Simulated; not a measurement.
Consider H₆Pt₄C₅Se₈ (slab).

```xyz
23
Lattice="7.5434 0.0000 0.0000 -3.7717 6.5328 0.0000 0.0000 0.0000 22.5141" Properties=species:S:1:pos:R:3 pbc="T T T"
Se    1.8858    1.0888    7.9999
Se    0.0000    4.3552    7.9999
Se    5.6575    1.0888    7.9999
Se    3.7717    4.3552    7.9999
Pt    0.0004    0.0003    9.2922
Pt   -1.8855    3.2687    9.2862
Pt    3.7695    0.0002    9.2817
Pt    1.8856    3.2663    9.2931
Se   -0.0036    2.1802   10.5796
Se   -1.8793    5.4436   10.5598
Se    3.7742    2.1737   10.5778
Se    1.8779    5.4477   10.5756
C    -1.2348    5.0669   13.9578
C    -1.9298    6.3955   13.9022
C    -3.2548    6.1906   13.6958
C     4.0332    4.7541   13.5922
C    -2.3414    4.0802   13.7352
H    -0.7243    4.9057   14.9242
H    -0.4440    4.9820   13.1897
H     2.3459    0.8207   14.0092
H    -0.2448    0.4301   13.5972
H     3.0549    4.3118   13.4101
H     5.3428    3.0024   13.6931
```

Theory: DFT PBE+D3(BJ), scalar-relativistic, plane waves, PAW.

**Predict the valence pseudo-density between the atoms.**

C–H (1.10 Å): ρ is about 1.9 e/Å³ halfway.
Pt–Se (2.53 Å): the density is about 0.56 e/Å³ at the midpoint.

**Metal or insulator at this level of theory?**

It is gapped, with a Kohn–Sham gap of 1.6 eV at the computed k-points, an upper bound to the gap of this method.

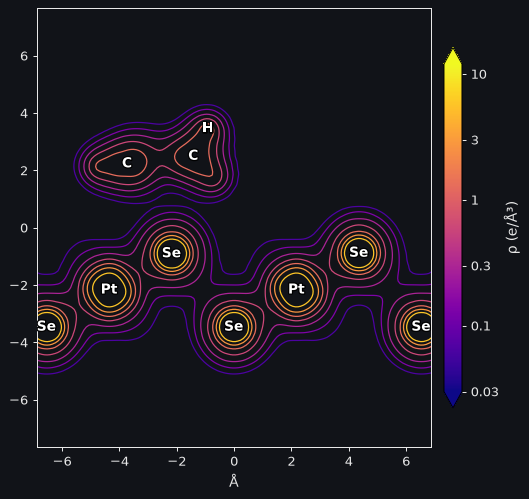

Computed valence pseudo-density on the (110) plane of the calculation cell, a cut from vacuum to vacuum. Atoms just off the plane (C, 0.8 Å away and H, 0.3 Å away) can leave unmarked features too.

In a PAW calculation such maps are meaningful between the atoms, not at the nuclei.

The PBE+D3(BJ) single point behind this (23 atoms in its input) needed 23 s of wall time on 4 threads of Intel Xeon Platinum 8259CL (Skylake/Cascade Lake), with a peak memory of 3.2 GiB. Command: `dft run input.yaml --threads 4 --pin off --max-ram 10240MiB --backend cpu --events-out ev --progress --plain --runs-dir out`. The host was shared, and the program was a development build.
